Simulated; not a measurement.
Ta₃Sn: geometry relaxation

Ta₃Sn (Pm-3n, 8 atoms in the cell), computed with DFT PBE, scalar-relativistic, plane waves, PAW, no spin polarisation.

The structure comes from a database or a generator, so it may or may not be a known phase. Figures and captions count atoms from 1; the log counts them from 0 in places.

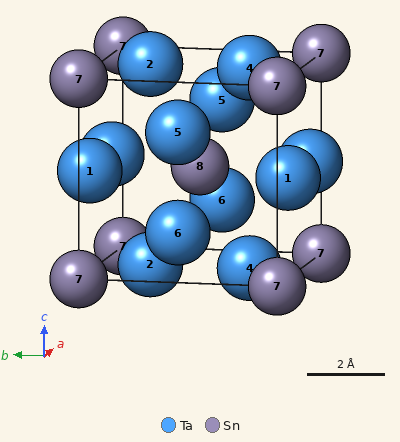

Figure 1. The structure as given in the input (spheres-only view of the cell of the calculation, seen at an oblique angle; atoms are numbered from 1 in the order of the input).

The input
```yaml
crystal:
  lattice:
    - [5.3202302521, 0.0, 0.0]
    - [0.0, 5.3202302521, 0.0]
    - [0.0, 0.0, 5.3202302521]
  atoms:
    - { symbol: Ta, position: [0.25, 0.0, 0.5] }
    - { symbol: Ta, position: [0.5, 0.75, 0.0] }
    - { symbol: Ta, position: [0.75, 0.0, 0.5] }
    - { symbol: Ta, position: [0.5, 0.25, 0.0] }
    - { symbol: Ta, position: [0.0, 0.5, 0.75] }
    - { symbol: Ta, position: [0.0, 0.5, 0.25] }
    - { symbol: Sn, position: [0.0, 0.0, 0.0] }
    - { symbol: Sn, position: [0.5, 0.5, 0.5] }
basis:
  ecutwfc: 420
kpoints:
  mp_grid: { grid: [8, 8, 8] }
hamiltonian:
  xc: pbe
scf:
  occupations: { method: gaussian, width: 0.1 }
output:
  forces: true
  stress: true
  eigenvalues: true
  write_density: true
  write_potential: true
  elf: true
  volumetric_format: npy
relax:
  adjacent_minimum: "off"
  f_tol: 0.01
  max_steps: 80
  cell: { stress_tol: 0.05 }
```

Hardware: 1 thread of AMD EPYC (Zen 5), 192 GiB of memory available, shared host.

Run as:
```bash
dft run input.yaml --threads 1 --pin off --max-ram 2560MiB --backend cpu --events-out ev --progress --plain --runs-dir out
```

The program's output
```
Engine: dft, x86_64-unknown-linux-gnu
Pseudopotentials: kind: paw
Pseudopotential: Ta, paw, valence charge 13, recommended cutoff 420 eV (normal), Ta.paw
Pseudopotential: Sn, paw, valence charge 14, recommended cutoff 420 eV (normal), Sn.paw
Functional definition: PBE
  parameter kappa = 0.804
  parameter beta = 0.06672455060314922
  exchange = pbe_x(kappa = kappa, mu = beta*pi^2/3)
  correlation = pbe_c(beta = beta)
Crystal: 8 atoms, lattice volume = 150.588 Å³
Basis set: ecut = 420 eV, 2945 PW (Γ), exchange–correlation on 72×72×72 points (8 copies of the dense FFT grid, shifted against one another)
Bands: 64, of which v1, the nominal top of the filled ones, is band 53 counted from 1 (52 counted from 0)
Symmetry: 48 space group operations
Space group: Pm-3n (ITA 223), of the structure as read, at distance tolerance 5.3e-5 Å
k-points: 35 of 512
Non-local potential: Ta, projectors of the file, l = 0: 3, l = 1: 2, l = 2: 2, l = 3: 1
Non-local potential: Sn, projectors of the file, l = 0: 2, l = 1: 2, l = 2: 2, l = 3: 2
PAW form: soft (Blöchl's): semilocal exchange-correlation on the pseudo side does not see the compensation charge
PAW one-centre angular grid: Ta, 590 points (default); XC on 64 Gauss nodes
PAW one-centre angular grid: Sn, 590 points (default); XC on 64 Gauss nodes
Initial density: superposition of atomic densities (neutral atoms: chi_scale 0, normalization atom), corrected by the library's trained network
Initial wavefunctions: pseudopotential atomic-orbital guess
Functional: x = pbe(κ = 0.804, μ = 0.2195149727645171), c = pbe(β = 0.06672455060314922)
SCF iter   1: F=—  HF=-71642.259599 eV  |F-HF|=—  |Δ(HF+E_count)|=         —  Δρ=5.22e-3  dr2=4.69e-2  ethr=1.77e-3  ⟨swp⟩=5.8  Hψ=8483  notcnv=0  defer=9
preconditioner: auto → Kerker (q_TF=auto, 2.573 Å⁻¹)  [metal: Δε(μ)=0.012 eV  Ē_g=11.419 eV  σ=0.100 eV  W_gap=0.07  n_scr=32 (ndim 8)  ℏωp=23.0 eV  f_vac=0.000  D(μ)=9.71/eV (n_scr^D=92)]
SCF iter   2: F=—  HF=-71642.250532 eV  |F-HF|=—  |Δ(HF+E_count)|=   9.07e-3  Δρ=3.11e-3  dr2=1.70e-2  ethr=4.42e-5  ⟨swp⟩=1.3  Hψ=2610  notcnv=0  defer=13
SCF iter   3: F=—  HF=-71642.245058 eV  |F-HF|=—  |Δ(HF+E_count)|=   5.47e-3  Δρ=3.48e-4  dr2=1.44e-4  ethr=1.61e-5  ⟨swp⟩=2.1  Hψ=2739  notcnv=0  defer=13
SCF iter   4: F=—  HF=-71642.245049 eV  |F-HF|=—  |Δ(HF+E_count)|=   9.03e-6  Δρ=8.33e-5  dr2=1.30e-5  ethr=1.36e-7  ⟨swp⟩=2.1  Hψ=3721  notcnv=0  defer=13
SCF iter   5: F=—  HF=-71642.245116 eV  |F-HF|=—  |Δ(HF+E_count)|=   6.71e-5  Δρ=1.91e-5  dr2=7.21e-7  ethr=1.23e-8  ⟨swp⟩=2.0  Hψ=3071  notcnv=0  defer=13
SCF iter   6: F=-71642.245116 eV  HF=-71642.245116 eV  |F-HF|=5.39e-8  |Δ(HF+E_count)|=   2.74e-7  Δρ=6.52e-6  dr2=7.69e-8  ethr=9.43e-11  ⟨swp⟩=14.9  Hψ=16046  notcnv=0
SCF 1 converged in 6 iterations: F = -71642.245116 eV  dr2 = 7.69e-8
  greatest PAW one-centre occupation: 0.999 electrons in one spin orbital (limit 2), on the Ta atom at site 5 (counted from 0), in its partial waves of l = 0
relax step   1: F+E_penalty+E_count = -71642.24511551 eV  Δ(F+E_penalty+E_count) = +0.000e0 eV  max|allowed force component| = 2.277e-18 eV/Å  Δτ_max = 0.0000 Å  P = +0.019 GPa  Ω = 150.588 Å³  (6 SCF iters, dr2 threshold 1.00e-7 eV, accepted)
Initial density: handed on by an earlier stage of this run
Initial wavefunctions: pseudopotential atomic-orbital guess (no wavefunctions were taken with the density)
iter 1 solved again at ethr=2.22e-8 eV; its pass at ethr=3.10e-3 eV (dr2=2.36e-5 eV) is discarded
SCF iter   1: F=—  HF=-71642.245043 eV  |F-HF|=—  |Δ(HF+E_count)|=         —  Δρ=6.77e-6  dr2=7.94e-8  ethr=2.22e-8  ⟨swp⟩=4.0  Hψ=15488  notcnv=0
preconditioner: auto → Kerker (q_TF=auto, 2.573 Å⁻¹)  [metal: Δε(μ)=0.008 eV  Ē_g=11.411 eV  σ=0.100 eV  W_gap=0.05  n_scr=32 (ndim 8)  ℏωp=23.0 eV  f_vac=0.000  D(μ)=10.13/eV (n_scr^D=92)]
SCF iter   2: F=—  HF=-71642.245116 eV  |F-HF|=—  |Δ(HF+E_count)|=   7.28e-5  Δρ=3.80e-6  dr2=2.81e-8  ethr=7.49e-11  ⟨swp⟩=2.2  Hψ=3923  notcnv=0
SCF iter   3: F=—  HF=-71642.245116 eV  |F-HF|=—  |Δ(HF+E_count)|=   6.59e-9  Δρ=9.31e-7  dr2=1.96e-9  ethr=2.65e-11  ⟨swp⟩=2.0  Hψ=2737  notcnv=0
SCF iter   4: F=-71642.245116 eV  HF=-71642.245116 eV  |F-HF|=1.46e-11  |Δ(HF+E_count)|=  5.97e-10  Δρ=1.73e-7  dr2=2.24e-11  ethr=1.00e-12  ⟨swp⟩=6.9  Hψ=12537  notcnv=0
SCF 2 converged in 4 iterations: F = -71642.245116 eV  dr2 = 2.24e-11
relax step   2: F+E_penalty+E_count = -71642.24511554 eV  Δ(F+E_penalty+E_count) = -3.300e-8 eV  max|allowed force component| = 2.819e-18 eV/Å  Δτ_max = 0.0000 Å  P = +0.019 GPa  Ω = 150.588 Å³  stress off target by 1.90e-2 GPa  SCF on the basis re-selected at this cell (its energy is not comparable with the rows above)  (4 SCF iters)
```

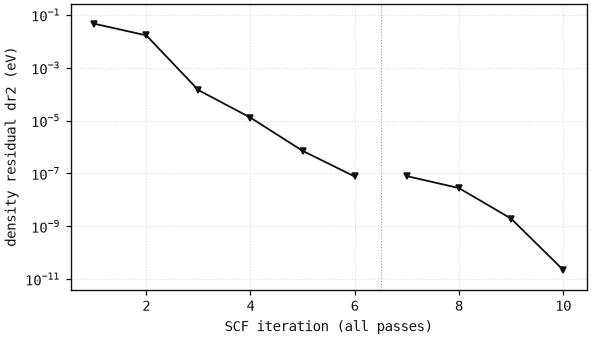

Figure 2. Convergence of the self-consistent field: density residual dr2 against the SCF iteration. The dotted lines part the SCF passes of the relaxation: geometry steps, rejected trials and re-solves on a re-selected basis. The passes take 6 and 4 iterations.

```
basis re-selected at this cell: Δ(F+E_penalty+E_count) = -3.300e-8 eV, ΔP = +0.000 GPa vs the last step (what re-selecting the basis moved, of the pressure what is left beyond the Pulay correction that the steps carried, after the strain that the cell walked since its last selection, with what the two solves' SCF thresholds leave and, on support functions, any second-order correction that the steps lacked; it is no measure of the basis error at this ecutwfc). This SCF's stress stands 1.90e-2 GPa from its target on what of the cell is left free (relax.cell.stress_tol is 5.00e-2 GPa) and its largest allowed force component is 2.82e-18 eV/Å (relax.f_tol is 1.00e-2 eV/Å): within both
SCF converged after 4 iterations
Free energy (F): -71642.245116 eV
Harris-Foulkes:  -71642.245116 eV  (|F-HF|=1.46e-11)
Internal energy: -71642.194457 eV  (E = F + TS)
E sigma→0 (E₀):  -71642.219786 eV
Entropy (-TS):   -0.050658 eV (-6.332 meV/atom)
Fermi energy:    17.587576 eV
--- Per-component energies (eV) ---
  E_band       = -696.068687
  E_kinetic    = 2573.897636
  E_local      = -4611.976091  (includes V_loc(G=0)·N_el)
  E_nonlocal   = 24.492639
  E_hartree    = 2069.067156
  E_xc         = -2075.399113
  E_vxc        = -1416.963381  (∫ρ·V_xc dr)
  E_paw        = -58661.802798  (= ΣΔE_a)
  E_vpaw       = -1403.654997  (= ΣTr[D̂ρ^β])
  E_aug_tail   = 0.000976  (compensation charges beyond the density's cutoff)
  E_ewald      = -10960.474862
  E_smearing   = -0.050658  (= −TS)
  E_closure    = 0.000000  (closes the sum)
  Σ components = -71642.245116   (vs F -71642.245116, Δ=0.00e0)
--- Forces (eV/Å), atoms counted from 1 ---
  atom   1  Ta     0.00000000    -0.00000000     0.00000000
  atom   2  Ta     0.00000000    -0.00000000     0.00000000
  atom   3  Ta     0.00000000     0.00000000    -0.00000000
  atom   4  Ta    -0.00000000     0.00000000     0.00000000
  atom   5  Ta    -0.00000000     0.00000000     0.00000000
  atom   6  Ta    -0.00000000     0.00000000    -0.00000000
  atom   7  Sn     0.00000000     0.00000000     0.00000000
  atom   8  Sn     0.00000000    -0.00000000    -0.00000000
  max |Σ_I F_I| component: 5.78e-19 eV/Å
--- Stress (GPa, compression-positive) ---
        0.019011       0.000000       0.000000
       -0.000000       0.019011       0.000000
        0.000000       0.000000       0.019011
  P = ⅓ Tr σ = 0.0190 GPa (0.190 kbar)
--- Band table (eV; the first three rows and the last of 35) ---
  k-point 0: bands = ["-49.9087", "-49.8818", "-49.8818", "-49.7711", "-49.7711", "-49.7711", "-17.1443", "-17.1443", "-17.0280", "-16.5982", "-16.5982", "-16.5982", "-16.3173", "-16.3173", "-16.3173", "-16.3097", "-16.3097", "-16.3097", "-16.2317", "-16.2317", "-16.2317", "-15.6326", "-15.6326", "-15.6326", "-3.3680", "-3.3680", "-3.3546", "-3.3546", "-3.3318", "-3.3318", "-3.3318", "-3.3260", "-3.3260", "-3.3260", "7.4431", "9.6261", "13.6107", "13.6107", "13.6107", "13.9830", "13.9830", "14.2331", "14.2331", "14.2331", "15.0133", "15.4017", "15.4017", "15.4017", "16.2474", "16.9897", "16.9897", "16.9897", "17.5407", "17.5407", "19.2673", "20.4704", "20.4704", "20.4704", "20.8004", "20.8004", "21.6922", "21.6922", "22.0149", "22.0149"]
  k-point 1: bands = ["-49.9066", "-49.8826", "-49.8787", "-49.7756", "-49.7711", "-49.7711", "-17.1425", "-17.1177", "-17.0081", "-16.5965", "-16.5965", "-16.5856", "-16.3391", "-16.3391", "-16.3201", "-16.3141", "-16.2855", "-16.2855", "-16.2356", "-16.2356", "-16.2350", "-15.6940", "-15.6328", "-15.6328", "-3.3677", "-3.3668", "-3.3552", "-3.3545", "-3.3326", "-3.3326", "-3.3317", "-3.3269", "-3.3269", "-3.3263", "7.5451", "9.5874", "13.3521", "13.6351", "13.6394", "13.6394", "14.1686", "14.2769", "14.2769", "14.4248", "15.2570", "15.4185", "15.4185", "15.4464", "16.2894", "16.9822", "17.0058", "17.0058", "17.5692", "17.5695", "19.5180", "20.2073", "20.3882", "20.3882", "20.7126", "20.8736", "21.4126", "21.5173", "21.8267", "21.8267"]
  k-point 2: bands = ["-49.9019", "-49.8847", "-49.8686", "-49.7885", "-49.7711", "-49.7711", "-17.1371", "-17.0980", "-16.8921", "-16.5926", "-16.5926", "-16.5510", "-16.3569", "-16.3569", "-16.3497", "-16.3048", "-16.2632", "-16.2632", "-16.2443", "-16.2436", "-16.2436", "-15.8659", "-15.6331", "-15.6331", "-3.3668", "-3.3638", "-3.3568", "-3.3544", "-3.3354", "-3.3354", "-3.3312", "-3.3278", "-3.3278", "-3.3271", "7.8368", "9.4562", "12.8445", "13.0538", "13.6958", "13.6958", "14.3991", "14.3991", "14.6348", "14.9838", "15.5067", "15.5067", "15.5520", "15.5562", "16.4062", "16.9503", "16.9683", "16.9683", "17.5616", "17.5636", "19.4627", "20.2096", "20.2096", "20.2340", "20.7775", "20.7894", "21.0679", "21.2115", "21.3711", "21.3711"]
  k-point 34: bands = ["-49.8312", "-49.8312", "-49.8312", "-49.8312", "-49.8312", "-49.8312", "-16.5418", "-16.5418", "-16.4706", "-16.4706", "-16.4706", "-16.4706", "-16.4706", "-16.4706", "-16.2945", "-16.2945", "-16.2945", "-16.2945", "-16.2945", "-16.2945", "-16.2823", "-16.2823", "-16.2823", "-16.2823", "-3.3564", "-3.3564", "-3.3564", "-3.3564", "-3.3402", "-3.3402", "-3.3402", "-3.3402", "-3.3402", "-3.3402", "9.7118", "9.7118", "13.2270", "13.2270", "13.2270", "13.2270", "13.2270", "13.2270", "16.1550", "16.1550", "16.1550", "16.1550", "16.1550", "16.1550", "17.7116", "17.7116", "17.7116", "17.7116", "17.7116", "17.7116", "17.7860", "17.7860", "17.7860", "17.7860", "20.5806", "20.5806", "20.5806", "20.5806", "20.5806", "20.5806"]
--- Relaxed structure (1 steps of the walk, 1 accepted, 1 SCFs on fresh bases) ---
  F+E_penalty+E_count = -71642.24511554 eV   max|allowed force component| = 2.819e-18 eV/Å   (the final SCF, on the basis selected at the relaxed cell)
  cell:  # Å, volume = 150.5883 Å³
    - [5.3202302521, 0.0, 0.0]
    - [0.0, 5.3202302521, 0.0]
    - [0.0, 0.0, 5.3202302521]
  atoms:
    - { symbol: Ta, position: [0.25, 0.0, 0.5] }
    - { symbol: Ta, position: [0.5, 0.75, 0.0] }
    - { symbol: Ta, position: [0.75, 0.0, 0.5] }
    - { symbol: Ta, position: [0.5, 0.25, 0.0] }
    - { symbol: Ta, position: [0.0, 0.5, 0.75] }
    - { symbol: Ta, position: [0.0, 0.5, 0.25] }
    - { symbol: Sn, position: [0.0, 0.0, 0.0] }
    - { symbol: Sn, position: [0.5, 0.5, 0.5] }
```

Trajectory as extended XYZ (Å, eV, eV/Å), 2 frames, from step=1 to step=2
```
8
Lattice="5.3202 0.0000 0.0000 0.0000 5.3202 0.0000 0.0000 0.0000 5.3202" Properties=species:S:1:pos:R:3:forces:R:3 step=1 energy=-71642.24512 pressure_GPa=0.02
Ta    1.3301    0.0000    2.6601    0.0000   0.0000   0.0000
Ta    2.6601    3.9902    0.0000    0.0000   0.0000   0.0000
Ta    3.9902    0.0000    2.6601    0.0000   0.0000   0.0000
Ta    2.6601    1.3301    0.0000    0.0000   0.0000   0.0000
Ta    0.0000    2.6601    3.9902    0.0000   0.0000   0.0000
Ta    0.0000    2.6601    1.3301    0.0000   0.0000   0.0000
Sn    0.0000    0.0000    0.0000    0.0000   0.0000   0.0000
Sn    2.6601    2.6601    2.6601    0.0000   0.0000   0.0000
8
Lattice="5.3202 0.0000 0.0000 0.0000 5.3202 0.0000 0.0000 0.0000 5.3202" Properties=species:S:1:pos:R:3:forces:R:3 step=2 energy=-71642.24512 pressure_GPa=0.02
Ta    1.3301    0.0000    2.6601    0.0000   0.0000   0.0000
Ta    2.6601    3.9902    0.0000    0.0000   0.0000   0.0000
Ta    3.9902    0.0000    2.6601    0.0000   0.0000   0.0000
Ta    2.6601    1.3301    0.0000    0.0000   0.0000   0.0000
Ta    0.0000    2.6601    3.9902    0.0000   0.0000   0.0000
Ta    0.0000    2.6601    1.3301    0.0000   0.0000   0.0000
Sn    0.0000    0.0000    0.0000    0.0000   0.0000   0.0000
Sn    2.6601    2.6601    2.6601    0.0000   0.0000   0.0000
```

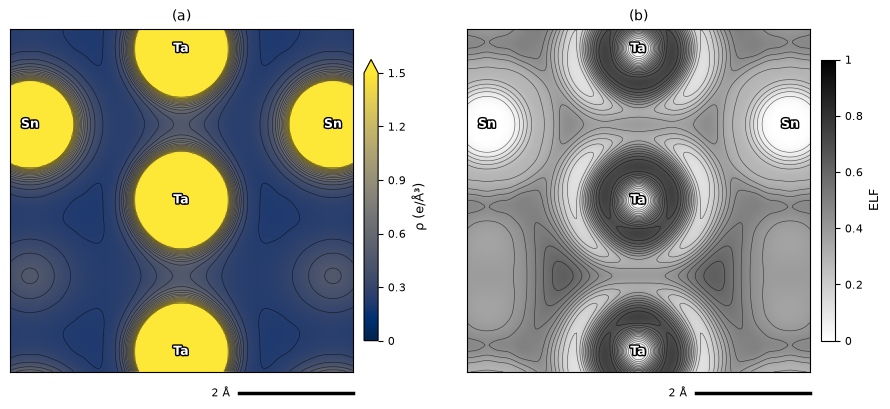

Figure 3. (a) valence charge density (pseudo); (b) ELF on the (100) plane of the conventional cell. Ta–Ta (2.66 Å): ρ at the midpoint is about 0.46 e/Å³; the ELF is about 0.40 at the midpoint; no shared electron pair. Ta–Sn (2.97 Å): ρ is about 0.24 e/Å³ halfway; the ELF is about 0.30 at the midpoint (no localised pair between them). Away from the nuclei the density in this plane falls to 0.21 e/Å³ at its lowest. 5. The strong features right at Ta lie inside the PAW spheres (semicore, d or f shells) and say nothing about bonding. The fields are those of the smooth PAW valence density.

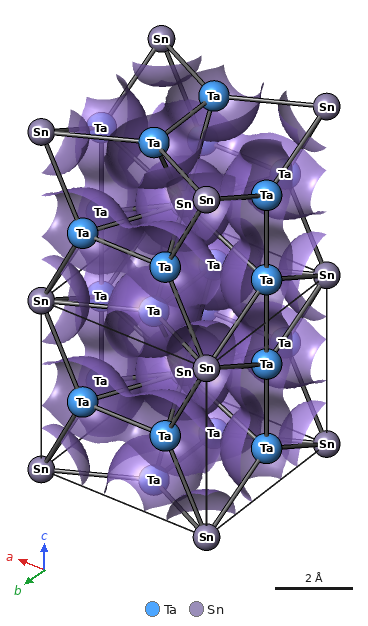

Figure 4. Isosurface of the valence electron density at 0.3 e/Å³ (purple), seen at an oblique angle. Sticks mark near contacts. The outline is the cell set on symmetry axes. At this value the density is joined into chains; it holds about 80 % of the electrons treated as valence (semicore included). It is pinched off along the Ta–Sn (2.97 Å) contacts. On the grid the lowest density along these lines, outside the cores, is 0.46 e/Å³ (Ta–Ta, 2.66 Å) and 0.24 e/Å³ (Ta–Sn, 2.97 Å).

Results in brief

| quantity | value |
| --- | --- |
| outcome | converged |
| space group (tolerance 0.01 Å) | Pm-3n (223) |
| electrons treated | 106 |
| free energy | −71642.2451 eV |
| Fermi energy | 17.588 eV |
| gap on the k-point mesh | none (metallic) |
| pressure | 0.02 GPa |
| final volume | 150.59 Å³ |
| largest force (length of the vector) at the end | under 0.001 eV/Å |
| final cell | a = 5.320 Å, b = 5.320 Å, c = 5.320 Å, α = 90.00°, β = 90.00°, γ = 90.00° |
| wall time | 17 s |
| peak memory | 0.6 GiB |

Notes

Spin–orbit coupling is left out, which matters for Ta.
